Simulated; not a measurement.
System: SnO₂, space group P4_2/mnm (No. 136).

Input of the run:
```
crystal:
  lattice:
    - [4.8273977813, 0.0, 0.0]
    - [0.0, 4.8273977813, 0.0]
    - [0.0, 0.0, 3.2382126349]
  atoms:
    - { symbol: Sn, position: [0.0, 0.0, 0.0] }
    - { symbol: Sn, position: [0.5, 0.5, 0.5] }
    - { symbol: O, position: [0.3065711036, 0.3065711036, 0.0] }
    - { symbol: O, position: [0.1934288964, 0.8065711036, 0.5] }
    - { symbol: O, position: [0.6934288964, 0.6934288964, 0.0] }
    - { symbol: O, position: [0.8065711036, 0.1934288964, 0.5] }
basis:
  ecutwfc: 420
kpoints:
  mp_grid: { grid: [6, 6, 8] }
hamiltonian:
  xc: pbe
scf:
  occupations: { method: fixed }
output:
  eigenvalues: true
phonons:
  method: dfpt
  dielectric: true
  rigid_motions: translations
  raman: true
  eigenvectors: true
```

Command:
```bash
dft run input.yaml --threads 2 --pin off --max-ram 6144MiB --backend cpu --events-out ev --progress --plain --runs-dir out
```

Calculation: optical phonons of an insulator on the approach to the zone centre along x, y and z with the field of polar modes, imaginary frequencies are negative; plane waves with PAW datasets. Level: PBE, no spin polarisation.

```
    setting   value
wave cutoff  420 eV
     k mesh   6×6×8
occupations   fixed
   pressure   0 GPa
```

Predict the polar optical modes, transverse and longitudinal, for each direction of approach to the zone centre.

Along x the polar lines lie at 219.9, 260.3, 318.1, 429.6, 547.7, 681.0 cm⁻¹; along y the polar lines lie at 219.9, 260.3, 318.1, 429.6, 547.7, 681.0 cm⁻¹; along z the polar lines lie at 219.9, 260.3, 547.7, 632.0 cm⁻¹ (lines above 2 % of the strongest).

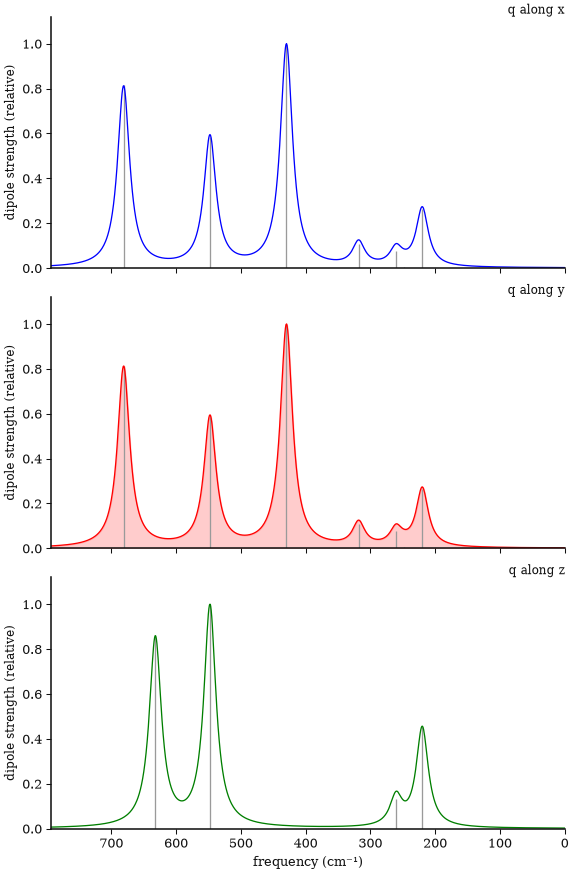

Lines are broadened by Lorentzians of 23 cm⁻¹ full width; each panel is scaled to its strongest line.

Keep in mind: a crossing between the sampled k points may be missed; response not fully shown to be converged on the k mesh.

A run of the PBE phonon calculation behind this needed 12 min of wall time on 2 threads of Arm Neoverse V2, with a peak memory of 1.7 GiB. The host was shared, so the time is rough. The program was a development build.
